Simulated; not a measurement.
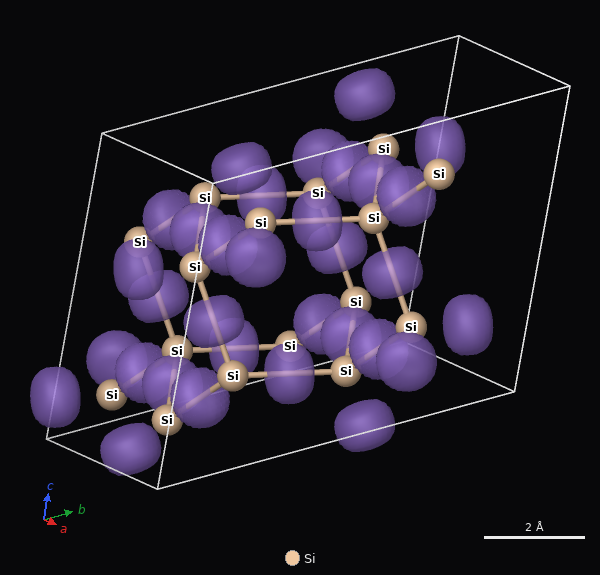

Figure 1: Si. Isosurface of the electron localisation function at 0.85 (purple), seen slightly off an axis. Only the valence region is drawn (cores and ρ < 0.01 e/Å³ removed). Sticks mark near contacts.

Space group Fd-3m.

These are results of an electronic-structure code, DFT PBE, scalar-relativistic, plane waves, PAW, not measurements.

```cif
data_structure
_symmetry_space_group_name_H-M 'P 1'
_symmetry_Int_Tables_number 1
_cell_length_a 7.7353
_cell_length_b 7.7353
_cell_length_c 7.7353
_cell_angle_alpha 60.000
_cell_angle_beta 60.000
_cell_angle_gamma 60.000
_cell_volume 327.28
loop_
_atom_site_label
_atom_site_type_symbol
_atom_site_fract_x
_atom_site_fract_y
_atom_site_fract_z
_atom_site_occupancy
Si1 Si 0.12500 0.12500 0.12500 1
Si2 Si 0.12500 0.62500 0.12500 1
Si3 Si 0.62500 0.12500 0.12500 1
Si4 Si 0.62500 0.62500 0.12500 1
Si5 Si 0.12500 0.12500 0.62500 1
Si6 Si 0.12500 0.62500 0.62500 1
Si7 Si 0.62500 0.12500 0.62500 1
Si8 Si 0.62500 0.62500 0.62500 1
Si9 Si 0.25000 0.75000 0.25000 1
Si10 Si 0.25000 0.25000 0.25000 1
Si11 Si 0.75000 0.75000 0.25000 1
Si12 Si 0.75000 0.25000 0.25000 1
Si13 Si 0.25000 0.75000 0.75000 1
Si14 Si 0.25000 0.25000 0.75000 1
Si15 Si 0.75000 0.75000 0.75000 1
Si16 Si 0.75000 0.25000 0.75000 1
```

**What do the ELF domains correspond to?**

At this value the surface marks out 32 regions between bonded Si–Si atoms (shared pairs), counted in one cell of 16 atoms. Regions shared between cells count once.

Values along some short contacts:
Si–Si (2.37 Å): the ELF peaks at about 0.95 between the atoms; localised, covalent bonding.

**Metal or insulator at this level of theory?**

It is gapped, with a Kohn–Sham gap of 0.73 eV on the k-point mesh (the band edges may lie off the mesh, which would make the gap smaller).

Cost: a run of the PBE single point behind this (16 atoms in its input) needed 2.7 s (wall time) on 2 threads of Arm Neoverse V1, with a peak memory of 0.56 GiB. Launch command: `dft run input.yaml --threads 2 --pin off --max-ram 5120MiB --backend cpu --events-out ev --progress --plain --runs-dir out`. The host was shared, so the time is rough. The program was a development build.
